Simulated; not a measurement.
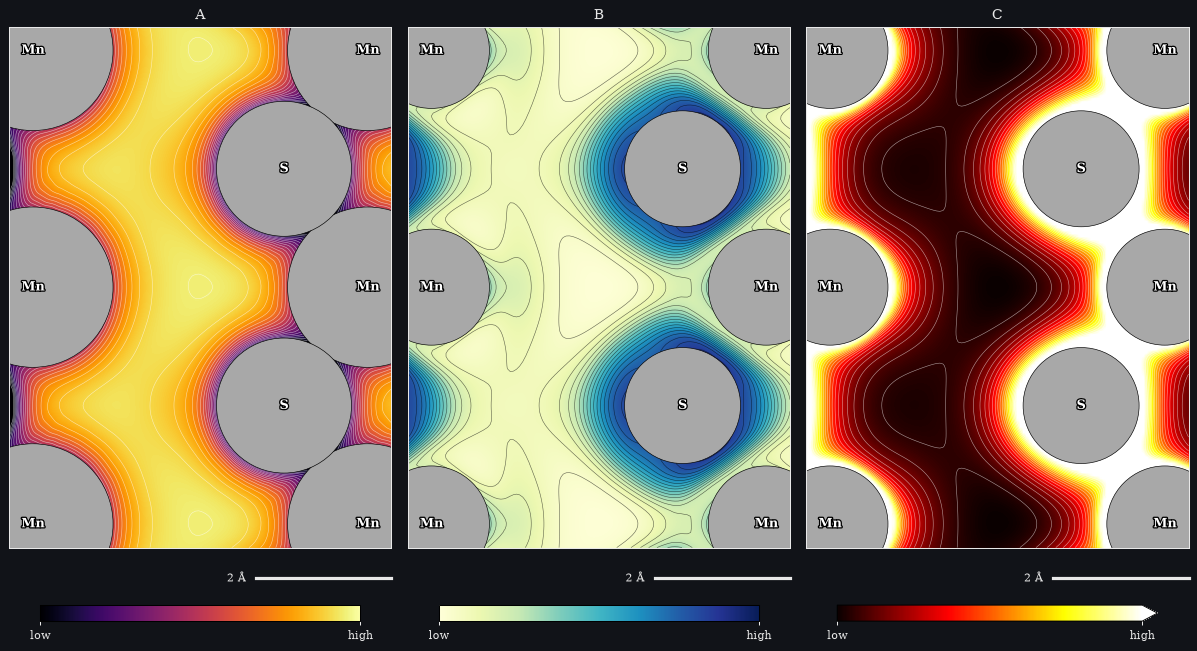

MnS: 3 fields on the (110) plane of the conventional cell, with unlabelled colour scales. Grey discs cover the atomic cores.

Space group F-43m; a cell that goes back to a database of computed crystals (as listed there, or changed since), not necessarily the ambient phase; computed pressure about 10 GPa in this cell; the program warned that a starting moment wasn't kept; spin-polarised, but the moments vanished.

All numbers below come from Kohn-Sham DFT of a periodic cell, BLYP, built-in PAW.

```cif
data_structure
_symmetry_space_group_name_H-M 'P 1'
_symmetry_Int_Tables_number 1
_cell_length_a 4.9469
_cell_length_b 4.9469
_cell_length_c 4.9469
_cell_angle_alpha 90.000
_cell_angle_beta 90.000
_cell_angle_gamma 90.000
_cell_volume 121.06
loop_
_atom_site_label
_atom_site_type_symbol
_atom_site_fract_x
_atom_site_fract_y
_atom_site_fract_z
_atom_site_occupancy
Mn1 Mn 0.50000 0.50000 0.00000 1
Mn2 Mn 0.00000 0.50000 0.50000 1
Mn3 Mn 0.00000 0.00000 0.00000 1
Mn4 Mn 0.50000 0.00000 0.50000 1
S1 S 0.75000 0.75000 0.25000 1
S2 S 0.25000 0.75000 0.75000 1
S3 S 0.25000 0.25000 0.25000 1
S4 S 0.75000 0.25000 0.75000 1
```

### Which field does each panel show? The fields are: electron localisation function, electrostatic potential energy of an electron and valence pseudo-density.

Panel A: electrostatic potential energy of an electron (low next to the atoms, rising into the space between them). Panel B: electron localisation function. Panel C: valence pseudo-density.

Time and hardware: the BLYP band structure behind this (2 atoms in its input) took 24 s of wall time on 2 threads of Intel Xeon at 2.5 GHz (Skylake/Cascade Lake), with a peak memory of 0.36 GiB. The command was `dft run input.yaml --threads 2 --pin off --max-ram 5632MiB --backend cpu --events-out ev --progress --plain --runs-dir out`. The host was shared with other jobs. The program was a development build.
